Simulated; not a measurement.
A structure file:

Space group I4/mmm (No. 139). a = 4.083 Å, b = 4.083 Å, c = 33.869 Å, α = 90.00°, β = 90.00°, γ = 90.00°
```
atom  site  symmetry       x       y       z
  Hf    4e       4mm  0.5000  0.5000  0.4338
  Hf    4e       4mm  0.5000  0.5000  0.1838
  Sb    4e       4mm  0.5000  0.5000  0.3457
  Sb    4e       4mm  0.5000  0.5000  0.0957
  Sb    4d      -4m2  0.5000  0.0000  0.2500
  Sb    4c      mmm.  0.5000  0.0000  0.0000
```

Question: Summarise the structure in words.

Answer: The material is HfSb₂. The atoms follow space group I4/mmm (No. 139); the Bravais lattice is body-centred tetragonal. Content of the cell: 8 Hf, 16 Sb (Z = 8). Hf is linked to nine Sb at 2.98 to 3.06 Å. Numbers of contacts at bonding distance: Sb 5 to 8 (mean 6.5). The bonds build a three-dimensional framework.

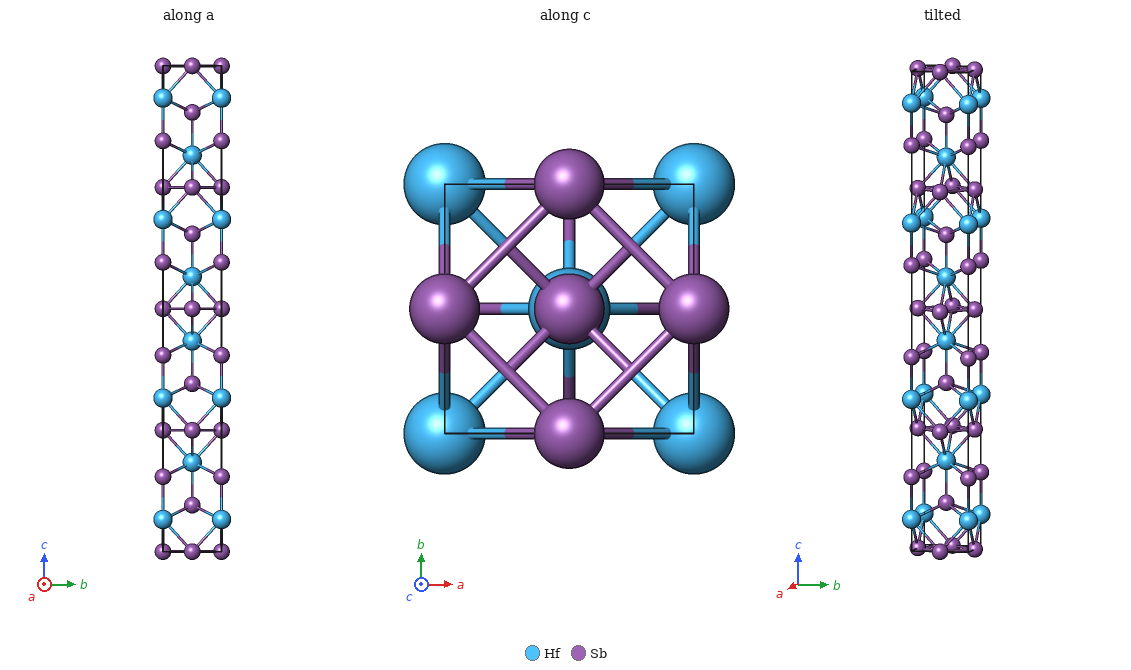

Ball-and-stick representation of a periodic structure, projected along the a axis, along the c axis and slightly off an axis. The parallelepiped is the conventional unit cell.

Starting structure: a structure listed in the Materials Project. The cell was then strained or its atoms displaced on purpose. It was set up as input for a calculation with the program.

The PBEsol single point behind this (12 atoms in its input) was stopped at its time limit after 2.5 min of wall time on 2 threads of AMD EPYC 7B13 (Zen 3), with a peak memory of 2.6 GiB. Launch command: `dft run input.yaml --threads 2 --pin off --max-ram 5120MiB --backend cpu --events-out ev --progress --plain --runs-dir out`. The host was shared with other jobs. The program was a development build.
